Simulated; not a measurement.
# SnO2 (Pnnm) in the unnamed code: band structure with HSE06

Aim: the band structure of SnO2 with HSE06.

Program: the unnamed code. These are calculated values, not measurements. Logs are shortened: lines on timing, memory, paths and dates and some standing lists are left out, and cuts for length are marked.

## 1. The crystal as given

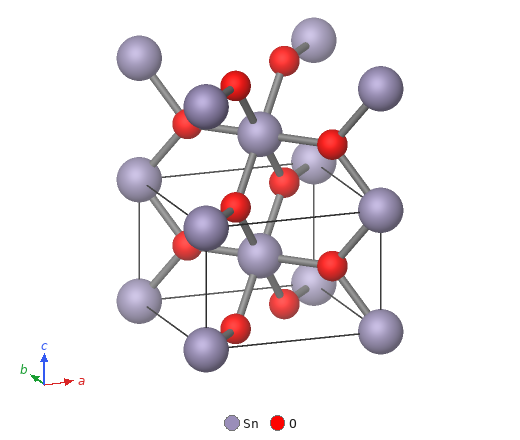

The structure, seen slightly off an axis (tin purple, oxygen red).

The cell is a database's computed one.

## 2. Band structure, HSE06

Input file input:

```
crystal:
  lattice:
    - [4.788004, 0.0, 0.0]
    - [0.0, 4.866582, 0.0]
    - [0.0, 0.0, 3.240898]
  atoms:
    - { symbol: Sn, position: [0.0, 0.0, 0.0] }
    - { symbol: Sn, position: [0.5, 0.5, 0.5] }
    - { symbol: O, position: [0.708145, 0.678958, 0.0] }
    - { symbol: O, position: [0.208145, 0.821042, 0.5] }
    - { symbol: O, position: [0.791855, 0.178958, 0.5] }
    - { symbol: O, position: [0.291855, 0.321042, 0.0] }
hamiltonian:
  xc: hse06
  pseudopotentials: { kind: paw }
kpoints:
  mp_grid: { grid: [4, 4, 6] }
  band_path:
    path:
      - [[0.0, 0.0, 0.0], [0.0, 0.0, 0.5], [0.5, 0.0, 0.5], [0.5, 0.0, 0.0], [0.0, 0.0, 0.0], [0.0, 0.5, 0.0], [0.0, 0.5, 0.5], [0.5, 0.5, 0.5], [0.5, 0.5, 0.0], [0.0, 0.5, 0.0]]
      - [[0.5, 0.0, 0.0], [0.5, 0.5, 0.0]]
      - [[0.0, 0.5, 0.5], [0.0, 0.0, 0.5]]
      - [[0.5, 0.0, 0.5], [0.5, 0.5, 0.5]]
    npoints: 4
scf:
  occupations: { method: fermi_dirac, width: 0.05 }
  n_extra_bands: 15
output:
  forces: true
  stress: true
  eigenvalues: true
  fatbands: false
```

Potentials or basis: unnamed-code PAW.

The program printed:

```text
Warning: output.stress: scf.convergence.dr2_threshold = 1e-7 eV (the SCF's general default) is looser than the 6e-10 eV advised for a printed stress (1e-10 eV for each atom of the cell: 6). What an SCF threshold leaves in a stress goes as its square root, and in the free energy as the threshold itself, and one threshold admits the most on a small cell: of the crystals measured, under no hybrid functional and no lock of the moments, on runs that ended without the residual-converged pass, on stresses that held no estimate of that error, the worst erred by over 100 MPa in a component at 1e-7 eV an atom and by under 5 at 1e-10. Set scf.convergence.dr2_threshold to 6e-10 eV or tighter. The threshold is an SCF's pass mark: one that does not reach it within its budget of iterations ends unconverged, or closes short of it on a stop that the run arms, and scf.convergence.dr2_threshold's page says what that costs each kind of run
Warning: output.stress: scf.exx.energy_threshold = 1e-6 eV is looser than the 6e-8 eV advised for a stress under a hybrid functional (1e-8 eV for each atom of the cell: 6). Every SCF of the exchange loop can meet its threshold on dr2 while the loop round them stops early: no threshold on dr2 bounds what that leaves in the stress. Set scf.exx.energy_threshold to 6e-8 eV or tighter. The threshold is the loop's pass mark: a loop that does not reach it within its budget of cycles ends unconverged, and scf.exx.energy_threshold's page has the law
scf.n_extra_bands = 15 over 26 filled bands (N_el = 52.0): the run solves 41 bands
GPUs: using 1 of 1 available (devices: 1).
Engine: dft, x86_64-unknown-linux-gnu
Pseudopotentials: kind: paw
Pseudopotential: Sn, paw, valence charge 14, recommended cutoff 420 eV (normal), Sn.paw
Pseudopotential: O, paw, valence charge 6, recommended cutoff 420 eV (normal), O.paw
Functional definition: HSE06
  parameter a = 0.25
  parameter omega = 0.11/bohr
  exchange = pbe_x - a*pbe_x_sr(omega) + a*exact_x_sr(omega)
  correlation = pbe_c
device memory: the entry about to start is reckoned to put 1.1 GiB on a device that reports 57.4 GiB free (of which the cap on the GPU budget leaves the run 18.0 GiB)
GPU FFT provider: cuFFT
GPU libraries: cuBLAS 13.8.2, cuFFT 12.4.0, cuSOLVER 12.3.4
Crystal: 6 atoms, lattice volume = 75.517 Å³
Basis set: ecut = 420 eV, 1479 PW (Γ), exchange–correlation on 72×72×48 points (8 copies of the dense FFT grid, shifted against one another)
Bands: 41, of which v1, the nominal top of the filled ones, is band 26 counted from 1 (25 counted from 0)
Symmetry: 8 space group operations
Space group: Pnnm (ITA 58), of the structure as read, at distance tolerance 4.2e-5 Å
k-points: 36 of 96
Non-local potential: Sn, projectors of the file, l = 0: 2, l = 1: 2, l = 2: 2, l = 3: 2
Non-local potential: O, projectors of the file, l = 0: 2, l = 1: 2, l = 2: 1
PAW form: soft (Blöchl's): semilocal exchange-correlation on the pseudo side does not see the compensation charge
PAW frozen core: Sn, regenerated for the run's functional, and the local potential with it (the file was generated under x = pbe(κ = 0.804, μ = 0.2195149727645171), c = pbe(β = 0.06672455060314922))
PAW frozen core: O, regenerated for the run's functional, and the local potential with it (the file was generated under x = pbe(κ = 0.804, μ = 0.2195149727645171), c = pbe(β = 0.06672455060314922))
PAW one-centre angular grid: Sn, 590 points (default); XC on 64 Gauss nodes
PAW one-centre angular grid: O, 110 points (default); XC on 96 Gauss nodes
Initial density: superposition of atomic densities (neutral atoms: chi_scale 0, normalization atom), corrected by the library's trained network
Initial wavefunctions: pseudopotential atomic-orbital guess
GPU buffer pool allocated for 31104 grid points (all kernels)
GPU transforms: local potential and band sums: pruned to the plane-wave sphere, on 36×36×24
Functional: x = pbe(κ = 0.804, μ = 0.2195149727645171), c = pbe(β = 0.06672455060314922), warm-up for x = pbe(κ = 0.804, μ = 0.2195149727645171) + 0.25 (exact − pbe) at short range (hse, ω = 0.20786987370883472 Å⁻¹), c = pbe(β = 0.06672455060314922); HSE06 as pw.x's `hse` composes it (authors' and Libxc's form: `xc: wpbeh`)
SCF iter   1: F=—  HF=-14317.961949 eV  |F-HF|=—  |Δ(HF+E_count)|=         —  Δρ=1.45e-3  dr2=8.65e-4  ethr=1.77e-3  ⟨swp⟩=12.0  Hψ=7382  notcnv=0
preconditioner: auto → none  [insulator: Δε(μ)=0.807 eV  Ē_g=23.080 eV  σ=0.050 eV  W_gap=1.00  n_scr=18 (ndim 8)  ℏωp=30.8 eV  f_vac=0.031  D(μ)=0.00/eV (n_scr^D=0)]
SCF iter   2: F=—  HF=-14317.964081 eV  |F-HF|=—  |Δ(HF+E_count)|=   2.13e-3  Δρ=8.08e-4  dr2=2.32e-4  ethr=1.66e-6  ⟨swp⟩=5.1  Hψ=5001  notcnv=0
SCF iter   3: F=-14317.964302 eV  HF=-14317.964205 eV  |F-HF|=9.74e-5  |Δ(HF+E_count)|=   1.24e-4  Δρ=3.62e-4  dr2=3.87e-5  ethr=4.46e-7  ⟨swp⟩=3.0  Hψ=2691  notcnv=0
SCF 1 stopped early in 3 iterations: F = -14317.964302 eV  dr2 = 3.87e-5
[... 19 lines left out ...]
SCF 2 stopped early in 6 iterations: F = -14325.412005 eV  dr2 = 1.58e-6
  Residual-converged pass: ⟨swp⟩=4.1  Hψ=3795  notcnv=0  max |occ|·‖R‖ = 6.6e-6 eV (tolerance 6.7e-6 eV)  dr2=1.68e-6  dr2_onsite=3.55e-7  max |Δocc| = 4.4e-16
hybrid outer 1: dexx = +2.665e-2 eV, tail = 1.07e-4 eV
GPU FFT provider: cuFFT
GPU libraries: cuBLAS 13.8.2, cuFFT 12.4.0, cuSOLVER 12.3.4
GPU buffer pool allocated for 31104 grid points (all kernels)
GPU transforms: local potential and band sums: pruned to the plane-wave sphere, on 36×36×24
Exchange kernel: α = 0.2500, screened, ω = 0.2079 Å⁻¹, Wigner–Seitz truncation, v(0) = 1044.6658 eV·Å³, q-mesh 4×4×6, nearest image of the exchange supercell L = 19.15 Å, pair-density grid 30×30×20, without the augmentation charges, whose exchange is taken in its separable form by FFT convolution over the k-point mesh (sized by the pseudopotential files, 36×36×24 at the most), smooth part of the exact exchange by density-matrix convolution in up to 3.55 GiB of GPU memory as planned if the GPU has room (build and FFT work areas not counted)
Frozen-core exchange: fock
SCF iter   1: F=—  HF=-14325.411469 eV  |F-HF|=—  |Δ(HF+E_count)|=         —  Δρ=2.57e-5  dr2=3.83e-7  ethr=1.03e-6  ⟨swp⟩=4.7  Hψ=3651  notcnv=0
preconditioner: auto → none  [insulator: Δε(μ)=2.426 eV  Ē_g=25.832 eV  σ=0.050 eV  W_gap=1.00  n_scr=18 (ndim 8)  ℏωp=30.8 eV  f_vac=0.036  D(μ)=0.00/eV (n_scr^D=0)]
SCF iter   2: F=—  HF=-14325.411471 eV  |F-HF|=—  |Δ(HF+E_count)|=   1.44e-6  Δρ=2.44e-5  dr2=2.28e-7  ethr=5.76e-10  ⟨swp⟩=5.3  Hψ=4935  notcnv=0  defer=1
SCF iter   3: F=—  HF=-14325.411471 eV  |F-HF|=—  |Δ(HF+E_count)|=   5.73e-8  Δρ=6.43e-6  dr2=1.27e-8  ethr=4.20e-10  ⟨swp⟩=3.1  Hψ=2622  notcnv=0
SCF iter   4: F=-14325.411471 eV  HF=-14325.411471 eV  |F-HF|=4.60e-10  |Δ(HF+E_count)|=   4.61e-8  Δρ=2.42e-6  dr2=1.91e-9  ethr=1.70e-11  ⟨swp⟩=5.4  Hψ=4327  notcnv=0  defer=6
SCF 3 converged in 4 iterations: F = -14325.411471 eV  dr2 = 1.91e-9
  Residual-converged pass: ⟨swp⟩=3.0  Hψ=3019  notcnv=0  max |occ|·‖R‖ = 7.5e-7 eV (tolerance 7.7e-7 eV)  dr2=1.89e-9  dr2_onsite=2.24e-10  max |Δocc| = 2.1e-21
hybrid outer 2: dexx = +6.349e-7 eV, tail = 1.57e-8 eV, Δε = 5.18e-3 eV (about 1.06e-4 eV left of the loop's levels), ΔF = 2.69e-3 eV/Å (tail 3.59e-4)
device memory: the entry about to start is reckoned to put 0.8 GiB on a device that reports 32.5 GiB free (of which the cap on the GPU budget leaves the run 18.0 GiB)
NSCF: frozen V_eff on 52 k-points, pencils in batches of 32, up to order 184
hybrid SCF converged: 2 outer / 10 inner (+3 warm-up), last move |dexx| = 6.35e-7 eV, tail = 1.57e-8 eV
Stability not checked: this state was not tested for a lower state beside it, because the functional holds exact exchange (a hybrid, or Hartree-Fock), whose exchange loop this test does not read (fock_operator; see scf.lower_state_search)
Free energy (F): -14325.411471 eV
Frozen-core exchange: fock
Harris-Foulkes:  -14325.411471 eV  (|F-HF|=4.60e-10)
Internal energy: -14325.411471 eV  (E = F + TS)
E sigma→0 (E₀):  -14325.411471 eV
Fermi energy:    8.552847 eV
--- Per-component energies (eV) ---
  E_band       = -259.505586
  E_kinetic    = 1079.436902
  E_local      = -2951.787035  (includes V_loc(G=0)·N_el)
  E_nonlocal   = 127.723569
  E_hartree    = 1523.158793
  E_xc         = -831.004480
  E_vxc        = -446.278781  (∫ρ·V_xc dr)
  E_exx        = -151.462096  (= α·E_x^exact, valence–valence)
  E_paw        = -9009.434975  (= ΣΔE_a)
  E_vpaw       = -812.003590  (= ΣTr[D̂ρ^β])
  E_aug_tail   = 0.009819  (compensation charges beyond the density's cutoff)
  E_ewald      = -4112.463075
  E_core_change = 0.411106  (= ΣΔE_core)
  E_smearing   = -0.000000  (= −TS)
  E_closure    = 0.000002  (closes the sum)
  Σ components = -14325.411471   (vs F -14325.411471, Δ=0.00e0)
--- Forces (eV/Å), atoms counted from 1 ---
  atom   1  Sn     0.00000000     0.00000000     0.00000000
  atom   2  Sn     0.00000000    -0.00000000     0.00000000
  atom   3  O     -0.18759280     0.01434528     0.00000000
  atom   4  O     -0.18759280    -0.01434528     0.00000000
  atom   5  O      0.18759280     0.01434528     0.00000000
  atom   6  O      0.18759280    -0.01434528     0.00000000
  max |Σ_I F_I| component: 5.55e-17 eV/Å
--- Stress (GPa, compression-positive) ---
       -8.432039       0.000000       0.000000
        0.000000      -8.743428       0.000000
        0.000000       0.000000     -11.655912
  P = ⅓ Tr σ = -9.6105 GPa (-96.105 kbar)
--- Band table (eV; the first three rows and the last of 36) ---
  k-point 0: bands = ["-15.0298", "-14.2669", "-14.0549", "-14.0515", "-14.0192", "-13.9549", "-13.9068", "-13.8337", "-13.7939", "-13.7906", "-12.6343", "-10.9098", "-10.8709", "-9.2457", "-0.6841", "3.2731", "3.6765", "3.7351", "4.3130", "5.6163", "5.6412", "6.3636", "6.4031", "6.7517", "6.7688", "7.3356", "9.7611", "15.0692", "15.2432", "15.4155", "19.6089", "19.6220", "20.8968", "21.3987", "21.6439", "21.9782", "24.3542", "25.8543", "27.8537", "28.2034", "28.5030"]
  k-point 1: bands = ["-14.9103", "-14.2794", "-14.2782", "-14.1531", "-13.9770", "-13.9641", "-13.8975", "-13.8343", "-13.8200", "-13.8167", "-12.4804", "-10.5306", "-10.4990", "-9.4460", "-0.6625", "3.4459", "3.5500", "3.9566", "4.0943", "4.5036", "5.3760", "5.4395", "5.5090", "6.7418", "6.7929", "7.1448", "11.2839", "15.5933", "16.3564", "16.5198", "18.2593", "20.8153", "20.9149", "21.2904", "21.3241", "21.7747", "23.9406", "24.3321", "25.6092", "26.1485", "28.8438"]
  k-point 2: bands = ["-14.6433", "-14.6427", "-14.6263", "-14.1390", "-13.8790", "-13.8730", "-13.8634", "-13.8616", "-13.8579", "-13.8386", "-11.9349", "-10.0665", "-9.8429", "-9.8256", "-0.4526", "1.9357", "3.3203", "3.8866", "3.9510", "4.3451", "4.6119", "4.7941", "5.0269", "6.4209", "6.5538", "6.5610", "13.4940", "15.8807", "17.8620", "18.4889", "18.5374", "20.2540", "20.4619", "20.8956", "21.5823", "21.7731", "22.9852", "23.8049", "24.0709", "24.3419", "28.0155"]
  k-point 35: bands = ["-14.8089", "-14.8089", "-14.3465", "-14.3465", "-13.8857", "-13.8857", "-13.8484", "-13.8484", "-13.7944", "-13.7944", "-10.8530", "-10.8530", "-9.5897", "-9.5897", "-0.4414", "-0.4414", "2.5470", "2.5470", "5.0794", "5.0794", "5.1561", "5.1561", "6.4845", "6.4845", "6.5820", "6.5820", "13.6629", "13.6629", "17.9510", "17.9510", "20.2499", "20.2499", "20.3299", "20.3299", "22.1174", "22.1174", "24.2424", "24.2424", "25.0709", "25.0709", "26.9527"]
```

Run time: 2 min. Hardware: 1 × NVIDIA H100 80GB HBM3 with 2 threads of AMD EPYC 7R13 (Zen 3), shared host; peak memory 2.7 GiB.

Results:

```
Free energy             : -14325.4115 eV
Pressure                : -9.6 GPa
Largest force           : 0.188 eV/Å
Band gap on the k mesh  : 2.43 eV, direct
Band gap along the path : 2.43 eV, direct
```

Forces on the atoms (eV/Å):
```
Sn   0.000  0.000  0.000
Sn   0.000  0.000  0.000
O   -0.188  0.014  0.000
O   -0.188 -0.014  0.000
O    0.188  0.014  0.000
O    0.188 -0.014  0.000
```

Levels at the corners of the path, in eV from the valence-band top:
```
point  band 22  band 23  band 24  band 25  band 26  band 27  band 28  band 29  band 30  band 31
    Γ    -0.97    -0.93    -0.58    -0.57     0.00     2.43     7.73     7.91     8.08    12.27
    X    -2.35    -1.56    -1.56    -1.15    -1.15     7.71     7.71    11.46    11.46    12.49
    S    -1.76    -0.89    -0.89    -0.52    -0.52     8.03     8.03     9.73     9.73    12.65
    Y    -1.66    -0.90    -0.90    -0.43    -0.43     5.67     5.67     8.52     8.52    12.76
    Γ    -0.97    -0.93    -0.58    -0.57     0.00     2.43     7.73     7.91     8.08    12.27
    Z    -1.94    -0.88    -0.88    -0.53    -0.53     5.84     5.84     9.01     9.01    12.55
    U    -1.42    -1.11    -1.11    -0.44    -0.44     7.92     7.92     9.50     9.50    13.15
    R    -2.18    -0.85    -0.85    -0.75    -0.75     6.33     6.33    10.62    10.62    12.91
    T    -1.77    -1.04    -1.04    -0.82    -0.82     6.25     6.25     9.08     9.08    12.73
    Z    -1.94    -0.88    -0.88    -0.53    -0.53     5.84     5.84     9.01     9.01    12.55
    Y    -1.66    -0.90    -0.90    -0.43    -0.43     5.67     5.67     8.52     8.52    12.76
    T    -1.77    -1.04    -1.04    -0.82    -0.82     6.25     6.25     9.08     9.08    12.73
    U    -1.42    -1.11    -1.11    -0.44    -0.44     7.92     7.92     9.50     9.50    13.15
    X    -2.35    -1.56    -1.56    -1.15    -1.15     7.71     7.71    11.46    11.46    12.49
    S    -1.76    -0.89    -0.89    -0.52    -0.52     8.03     8.03     9.73     9.73    12.65
    R    -2.18    -0.85    -0.85    -0.75    -0.75     6.33     6.33    10.62    10.62    12.91
```

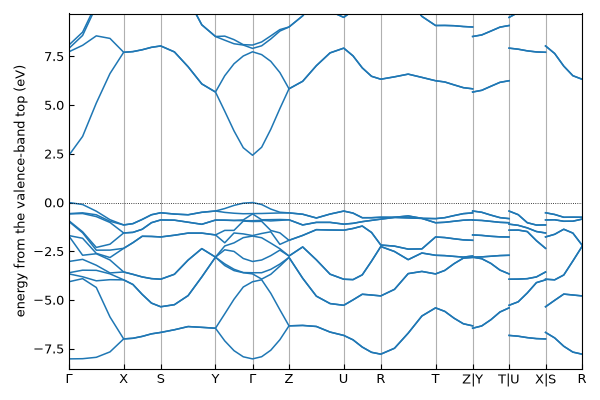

Bands along the path. Deeper bands lie below the picture.

Caveat: the pressure holds a Pulay correction of +0.6 GPa for the finite cutoff; spin-orbit coupling is left out, which moves the levels of the heavy elements; the thresholds are loose for stress.
